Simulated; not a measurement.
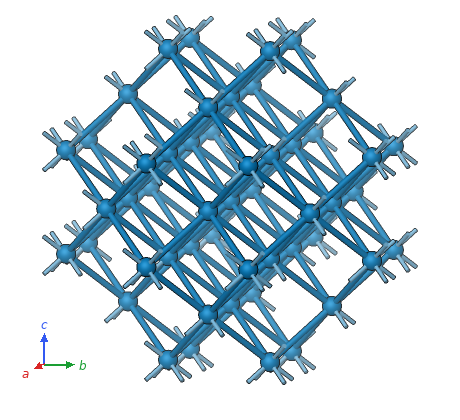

The net above was derived from one of the structures below (computed or model cells, partly hypothetical) by pruning terminal atoms and folding two-connected atoms into edges (only the bonds listed count; of a layer or chain structure one layer or chain is shown).

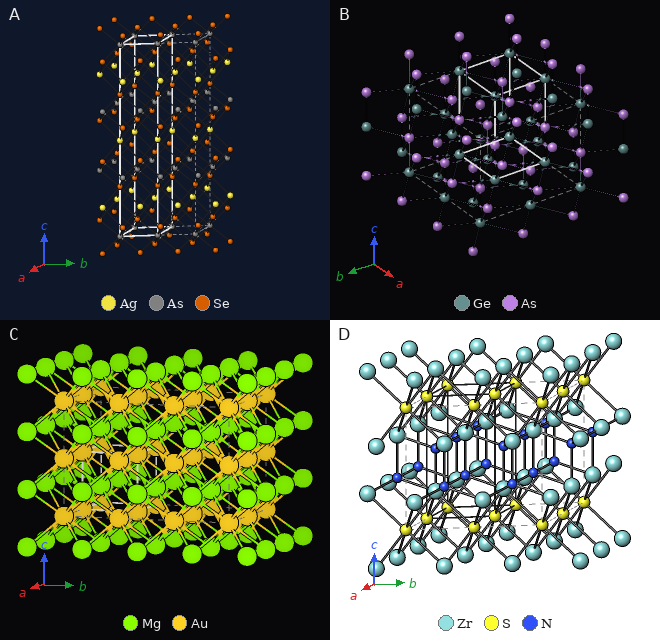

A: AgAsSe2 (bonds: Ag–Se below 3.3 Å and As–Se below 3 Å)
B: GeAs (bonds: As–Ge below 3 Å)
C: MgAu (bonds: Au–Mg below 3.2 Å)
D: Zr₂SN₂ (bonds: N–Zr below 2.5 Å and S–Zr below 3.1 Å)
All are geometries used in or obtained from electronic-structure calculations.

Which structure gives this net?

Answer. C, MgAu: a uninodal 8-connected, three-periodic net; Mg and Au are 8-connected nodes. It is the bcu net, known from CsCl and the body-centred cubic metals. The others give a uninodal 6-connected, three-periodic net (A), a uninodal 5-connected, three-periodic net (B) and a trinodal (4,6,7)-connected, three-periodic net (D).

Timing: 4 timed runs behind this (inputs of 2 to 16 atoms; 2 unconverged or failed) lasted 5.2 to 61 s of wall time each, on 1 to 4 threads (processor not recorded). The program was a development build.
